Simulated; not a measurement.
# Calculations on Ti$_{3}$AlC$_{2}$

Part 1: Relaxation

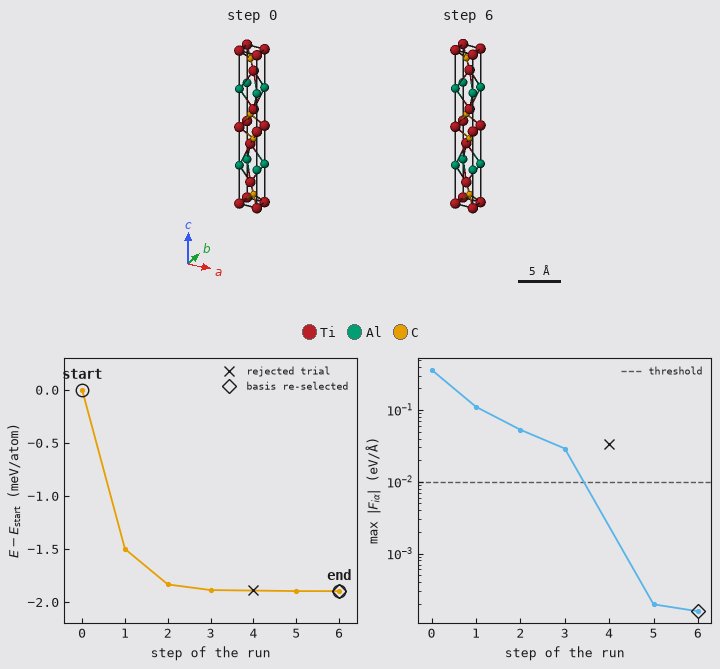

First and last geometry of a relaxation of solid Ti3AlC2 (set up in P6_3/mmc), with the history of the run. Style: ball-and-stick. Shown: the cell of the calculation, slightly off an axis.

Case: volume × 1.10, shape and atoms relaxed.

Theory: DFT PBEsol, scalar-relativistic, plane waves, PAW.

Input file:
```yaml
crystal:
  lattice:
    - [3.1423850608, 0.0, 0.0]
    - [-1.5711925304, 2.7213852911, 0.0]
    - [0.0, 0.0, 19.1799051893]
  atoms:
    - { symbol: Ti, position: [0.0, 0.0, 0.0] }
    - { symbol: Ti, position: [0.0, 0.0, 0.5] }
    - { symbol: Ti, position: [0.3333333333, 0.6666666667, 0.1244588509] }
    - { symbol: Ti, position: [0.6666666667, 0.3333333333, 0.6244588509] }
    - { symbol: Ti, position: [0.3333333333, 0.6666666667, 0.3755411491] }
    - { symbol: Ti, position: [0.6666666667, 0.3333333333, 0.8755411491] }
    - { symbol: Al, position: [0.0, 0.0, 0.25] }
    - { symbol: Al, position: [0.0, 0.0, 0.75] }
    - { symbol: C, position: [0.3333333333, 0.6666666667, 0.5684050652] }
    - { symbol: C, position: [0.6666666667, 0.3333333333, 0.0684050652] }
    - { symbol: C, position: [0.3333333333, 0.6666666667, 0.9315949348] }
    - { symbol: C, position: [0.6666666667, 0.3333333333, 0.4315949348] }
basis:
  ecutwfc: 420
kpoints:
  mp_grid: { grid: [12, 12, 2] }
hamiltonian:
  xc: pbesol
scf:
  occupations: { method: gaussian, width: 0.1 }
output:
  forces: true
  stress: true
  eigenvalues: true
relax:
  adjacent_minimum: "off"
  f_tol: 0.01
  max_steps: 30
  cell: { stress_tol: 0.1, fix: [volume] }
```

Command:
```bash
dft run input.yaml --threads 2 --pin off --max-ram 5120MiB --backend cpu --events-out ev --progress --plain --runs-dir out
```

Question: What do the curves and the structures tell?

Answer: It converged. The largest moves relative to the cell, 0.034 Å, are those of Ti3, Ti4, Ti5 and Ti6. Ti6 goes along +c. By element the largest moves are Ti 0.034 Å, C 0.011 Å. Al stays in place. The drawn cell changes at constant volume: a = b 3.142 → 3.137 Å (−0.2 %), c 19.180 → 19.250 Å (+0.4 %). Among the contacts that change: Ti3–Al7 3.015 → 3.047 Å, Ti1–Ti3 2.998 → 2.976 Å, Ti3–C10 2.109 → 2.096 Å, Ti1–C10 2.239 → 2.233 Å. The space group stays P6_3/mmc (No. 194). Over 4 accepted moves (6 points after the start) the energy falls by 1.9 meV per atom. Largest force component: 0.36 eV/Å at the start, 0.00016 eV/Å at the end. Pressure: −13.91 GPa at the start and −12.70 GPa at the end. The line search rejected the trial step at point 4 of the run, counted from 0. The SCF was repeated once at an unchanged geometry on a basis and grid sized afresh for the cell, which shifted the energy by less than 0.05 meV per atom at most.

Part 2: Relaxation

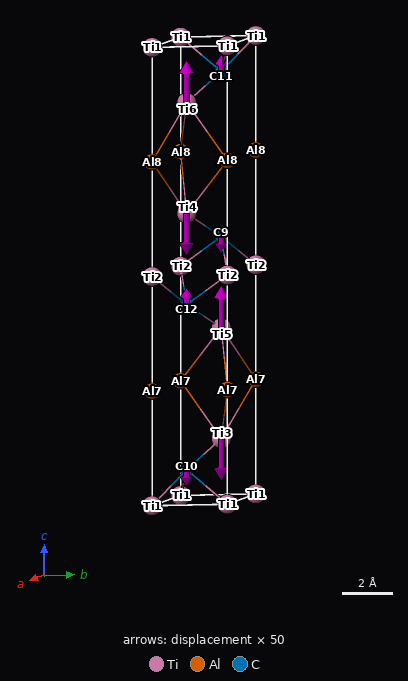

A relaxation of a crystal of Ti3AlC2 (set up in P6_3/mmc) (coarse preliminary run). The starting structure is drawn; purple arrows show the displacements (the part carried along by the change of the cell is left out), magnified 50 times.

Style: ball-and-stick. Shown: the cell of the calculation, slightly off an axis.

Method: DFT r2SCAN, scalar-relativistic, plane waves, PAW. Set-up: plane-wave cutoff 500 eV; k-point mesh 6 × 6 × 1; occupations gaussian; smearing width 0.1 eV; no spin polarisation; cell and atoms relaxed; force threshold 0.05 eV/Å; at most 80 steps.

> Which element moves most?

Titanium: up to 0.035 Å, against 0.014 Å for carbon.

> Describe the change and its energy.

The largest moves relative to the cell, 0.035 Å, are those of Ti3, Ti4, Ti5 and Ti6. Ti3 goes along −c. Largest moves by element: Ti 0.035 Å, C 0.014 Å. Al stays in place. The drawn cell changes as follows: a = b 3.072 → 3.071 Å (0.0 %), c 18.730 → 18.613 Å (−0.6 %); the volume changes by −0.7 %. Near-neighbour distances that change, for instance: Ti1–Ti3 2.997 → 2.956 Å, Ti3–Al7 2.878 → 2.894 Å, Ti3–C10 2.089 → 2.074 Å, Ti1–C10 2.207 → 2.193 Å. The space group stays P6_3/mmc (No. 194). Over 2 accepted moves (4 points after the start) the energy falls by 57.8 meV per cell of the calculation. The largest force component goes from 0.63 to 0.026 eV/Å. The pressure goes from −2.56 to 0.01 GPa. The line search rejected the trial step at point 1 of the run, counted from 0. The SCF was repeated once at an unchanged geometry on a basis and grid sized afresh for the cell, which shifted the energy by 0.5 meV per cell of the calculation at most.

Part 3: A change

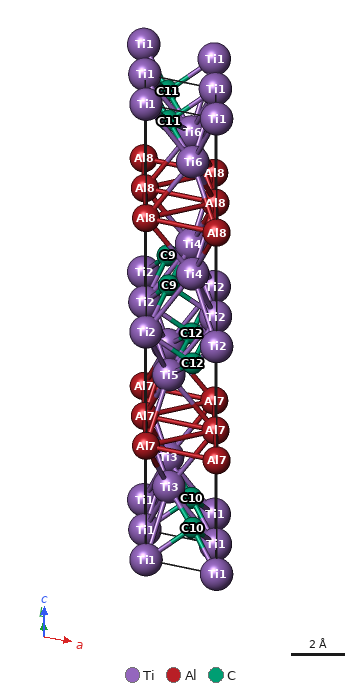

Reference structure: solid Ti₃AlC₂ (set up in P6_3/mmc). A ball-and-stick model of the cell of the calculation, repeated 1 × 2 × 1 with one cell outlined, seen from a free direction.

Computed with DFT r2SCAN, scalar-relativistic, plane waves, PAW. (plane-wave cutoff 500 eV; k-point mesh 12 × 12 × 2; occupations gaussian; smearing width 0.1 eV; no spin polarisation)

Change: Uniaxial strain along a, +2.0 %, is applied. The b and c axes and the atoms are relaxed.

**What is the effect?**

Cell: a 3.069 → 3.130 Å (+2.0 %), b 3.069 → 3.077 Å (+0.3 %), c 18.632 → 18.566 Å (−0.4 %), γ 120.0° → 120.6°. Volume +1.3 %. The largest moves relative to the cell, 0.022 Å, are those of Al7 and Al8. Al8 goes along [1 2 0]. By element the largest moves are Al 0.022 Å, Ti 0.004 Å, C 0.002 Å. Near-neighbour distances before and after: Al–Al 3.069 → 3.075 to 3.130 Å, C–Ti 2.194 → 2.186 to 2.214 Å, C–Ti 2.072 → 2.066 to 2.088 Å, Ti–Ti 2.958 → 2.943 to 2.966 Å. The space group (tolerance 0.01 Å) goes from P6_3/mmc (No. 194) to Cmcm (No. 63). The energy rises by 5.3 meV per atom. Pressure: 0.0 GPa before, −2.2 GPa after. The principal stresses (compression positive) are −6.6 GPa along a and none across it.

The changed structure in the same view:

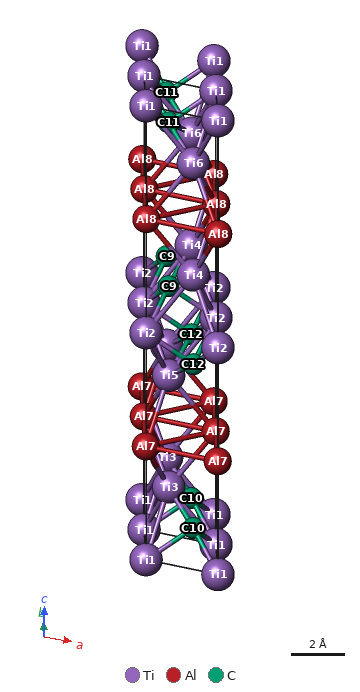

Wall times with 12 atoms in the input, where recorded: r2SCAN single point, 18 s; r2SCAN cell relaxation (2 runs), 26 s to 2.7 min each. They ran on 2 threads of various AMD EPYC, Arm Neoverse and Intel Xeon processors. Each time covers all that its run computed. The hosts were shared, so the times are rough. The program was a development build.
